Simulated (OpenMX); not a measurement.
**Energy of HfN along an even scaling of the cell**

System: HfN (2 atoms in the cell).
Method: Kohn-Sham DFT of a periodic cell, PBE, OpenMX 2013 PBE set, no spin polarisation (OpenMX 3.8.5).

The 7 runs differ only in the geometry, by an even scaling of the cell at fixed fractional positions. The structure derives from an entry of the Crystallography Open Database.

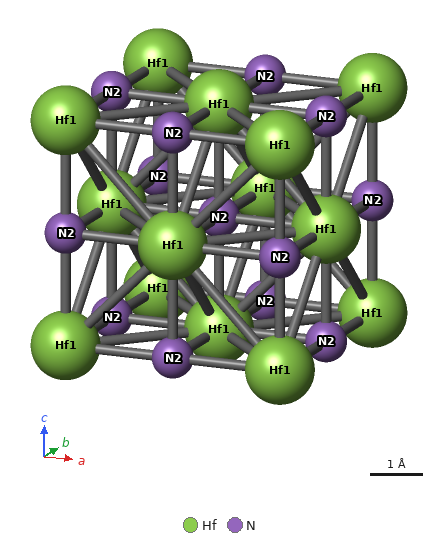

Figure 1. The structure of run 4 (ball-and-stick view of the cell 4 times as large as that of the calculation, set on its symmetry axes, seen slightly off an axis; atoms are numbered from 1 in the order of the input).

### Input of run 4
```
System.CurrrentDirectory             ./
System.Name                          HfN
DATA.PATH                            ./DFT_DATA13
level.of.stdout                      1
level.of.fileout                     0
Species.Number                       2
<Definition.of.Atomic.Species
  Hf  Hf7.0-s3p2d2f1         Hf_PBE13
  N   N6.0-s2p2d1            N_PBE13
Definition.of.Atomic.Species>

Atoms.Number                         2
Atoms.SpeciesAndCoordinates.Unit     FRAC
<Atoms.SpeciesAndCoordinates
    1  Hf    0.0000000000    0.0000000000    0.0000000000   6.000  6.000
    2  N     0.5000000000    0.5000000000    0.5000000000   2.500  2.500
Atoms.SpeciesAndCoordinates>

Atoms.UnitVectors.Unit               Ang
<Atoms.UnitVectors
     0.0000000000    2.2560000000    2.2560000000
     2.2560000000    0.0000000000    2.2560000000
     2.2560000000    2.2560000000    0.0000000000
Atoms.UnitVectors>

scf.XcType                           GGA-PBE
scf.SpinPolarization                 off
scf.ElectronicTemperature            580.226
scf.energycutoff                     400.0
scf.maxIter                          100
scf.EigenvalueSolver                 band
scf.Kgrid                            11 11 11
scf.Mixing.Type                      rmm-diisk
scf.Init.Mixing.Weight               0.05
scf.Min.Mixing.Weight                0.001
scf.Max.Mixing.Weight                0.3
scf.Mixing.History                   25
scf.Mixing.StartPulay                8
scf.criterion                        1.0e-8
scf.stress.tensor                    on
MD.Type                              nomd
```

Command:
```bash
openmx HfN.dat -nt 1 > HfN.std
```

Run 5 has the same physical settings and fractional positions; its lattice vectors (Å) are:
```
   0.000000    2.270941    2.270941
   2.270941    0.000000    2.270941
   2.270941    2.270941    0.000000
```

### Results, with one run withheld

```tsv
run	volume per atom (Å³)	free energy per atom, from the lowest run given (meV)
1	10.793	64.24
2	11.023	32.91
3	11.252	11.76
4	11.482	0.00
5	11.712	?
6	11.941	0.73
7	12.171	11.67
```

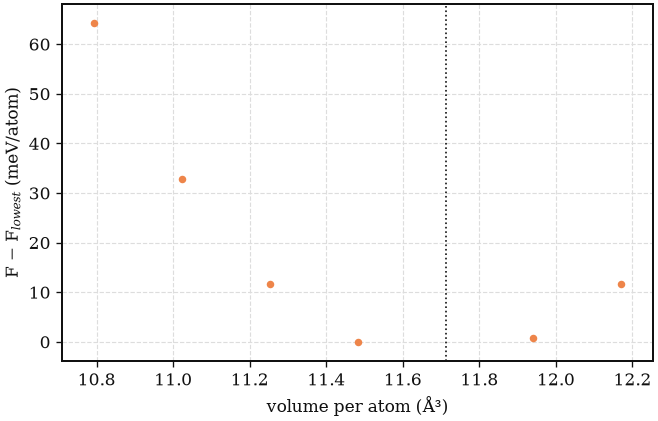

Figure 2. Free energy per atom of the runs given; the dotted line marks run 5.

Fit the runs given and predict run 5.

A cubic polynomial in V^(−2/3) (the Birch–Murnaghan form), fitted to the 6 runs given, misses them by at most 0.07 meV per atom. With x = V^(−2/3) − 0.19712 Å⁻², it reads F = 2.0589 + 3605.8 x + 5.9203e+05 x² + 3.0654e+05 x³ (meV per atom). At run 5 it gives −3.42 meV per atom, and the run itself gives −3.36. The fit has its minimum at 11.697 Å³ per atom, where V d²F/dV² gives 270 GPa: the bulk modulus at this level, since symmetry fixes the shape and the positions.

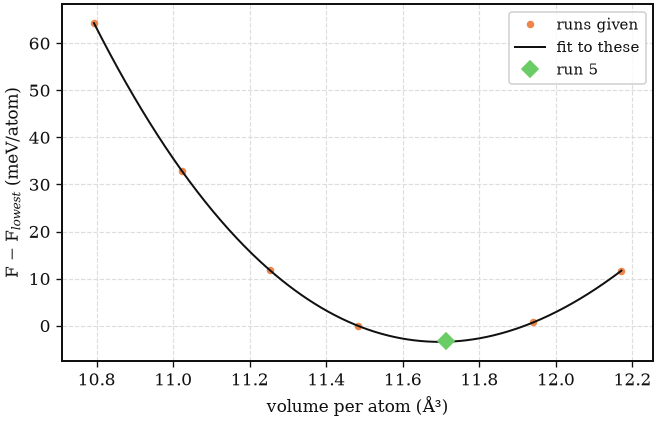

Figure 3. The fit and the withheld run.

### Some lines of the output (run 5)
```
[...]
  Cell_Volume =    158.068000875493 (Bohr^3)
        Total energy (Hartree) at MD = 1
   kloop=0
   kloop=1
   kloop=665
```

Notes: Spin–orbit coupling is left out, which matters for Hf. The cell holds an odd number of electrons but the run has no spin polarisation. With a small basis of atomic orbitals these values can differ much from converged plane-wave results.

Timing: 7 timed runs behind this (PBE single point; inputs of 2 atoms) took 1.7 to 2.2 min of wall time each (median 2.1 min), on one thread of Arm Neoverse V2. The hosts were shared, so the times are rough.
